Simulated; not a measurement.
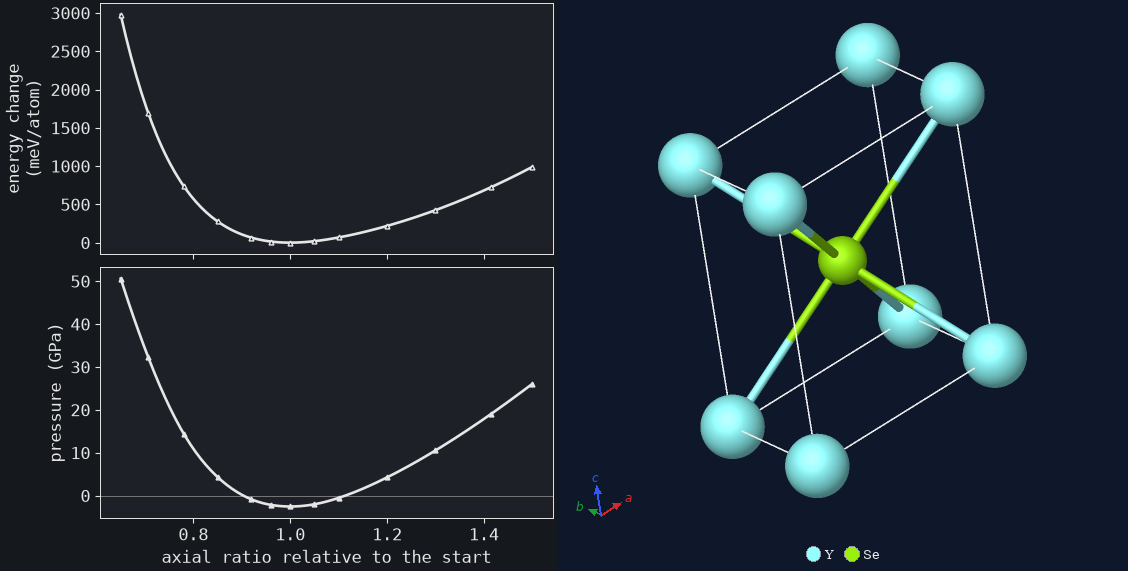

Calculation: deformation of a crystal at fixed volume, lengths along the axis scaled against those across it, fractional coordinates fixed, by plane-wave density functional theory with PAW datasets, free energies less that of the undisturbed cell, pressure positive in compression; scalar-relativistic. Level: PBEsol, no spin polarisation.

wave cutoff 420 eV; k mesh 16×16×16; occupations Gaussian; smearing width 0.15 eV; k shift (0, 0, 0) (mesh steps); start as given; path tetragonal; axis direction (0, 0, 1) (Cartesian unit vector).

Structure:
```xyz
2
Lattice="0.0000 2.8750 2.8750 2.8750 0.0000 2.8750 2.8750 2.8750 0.0000" Properties=species:S:1:pos:R:3 pbc="T T T"
Y     0.0000    0.0000    0.0000
Se    2.8750    2.8750    2.8750
```

Figure. Energy change and pressure against relative axial ratio for YSe, space group Fm-3m (No. 225). The cell is drawn beside the plot.

The energy change is 2976 meV/atom at relative axial ratio 0.650 and 990 meV/atom at 1.500; the lowest computed point is at relative axial ratio 1.000 (0 meV/atom), in a single well. The pressure goes from 50.6 GPa at relative axial ratio 0.650 to 26.1 GPa at 1.500, not monotonically, with a low of −2.5 GPa at 1.000, and changes sign near 0.91 and 1.11.

Keep in mind: atoms far too close at some points of the scan; no spin polarisation, a magnetic state may lie lower; reference crystal is not relaxed.

Run times: 13 of the runs behind this (PBEsol single point; inputs of 2 atoms) needed 5 to 22 s of wall time each (median 15 s), on one thread of AMD EPYC 7R43 (Zen 3) or Arm Neoverse V2. Launch command: `dft run input.yaml --threads 1 --pin off --max-ram 2560MiB --backend cpu --events-out ev --progress --plain --runs-dir out`. The hosts were shared, so the times are rough. The program was a development build.
